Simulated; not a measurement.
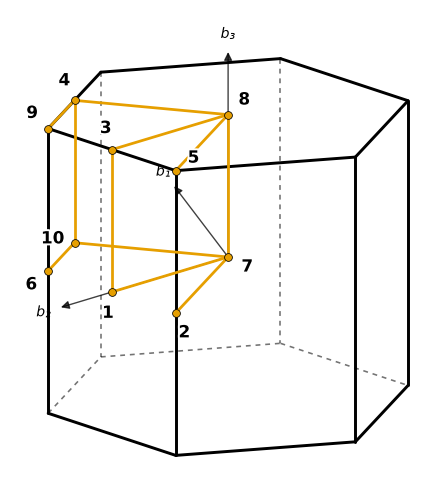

The first Brillouin zone of a base-centred orthorhombic lattice (oC; extended symbol oC2) is drawn with its special points numbered. Crystal: Al2InN3, the geometry relaxed with DFT, PBEsol, plane waves, PAW. Symmetry computed with spglib at a tolerance of 0.002 Å; standard conventional cell.

a = 9.757 Å, b = 5.611 Å, c = 5.207 Å, α = 90.00°, β = 90.00°, γ = 90.00°.

Labels and path follow the convention of Hinuma et al. (2017), as computed by seekpath; the arrows show the directions of the reciprocal primitive vectors b₁, b₂, b₃, in which coordinates are given.

**Give the label and coordinates of each numbered point.**

| no. | label | coordinates |
| --- | --- | --- |
| 1 | S | (0, 1/2, 0) |
| 2 | Δ₀ | (−0.333, 0.333, 0) |
| 3 | R | (0, 1/2, 1/2) |
| 4 | T | (1/2, 1/2, 1/2) |
| 5 | B₀ | (−0.333, 0.333, 1/2) |
| 6 | F₀ | (0.333, 0.667, 0) |
| 7 | Γ | (0, 0, 0) |
| 8 | Z | (0, 0, 1/2) |
| 9 | G₀ | (0.333, 0.667, 1/2) |
| 10 | Y | (1/2, 1/2, 0) |

Timing: the PBEsol relaxation behind this (12 atoms in its input) took 41 s of wall time on one NVIDIA H100 GPU, with 2 threads of AMD EPYC 7R13 (Zen 3). The host was shared, and the program was a development build.
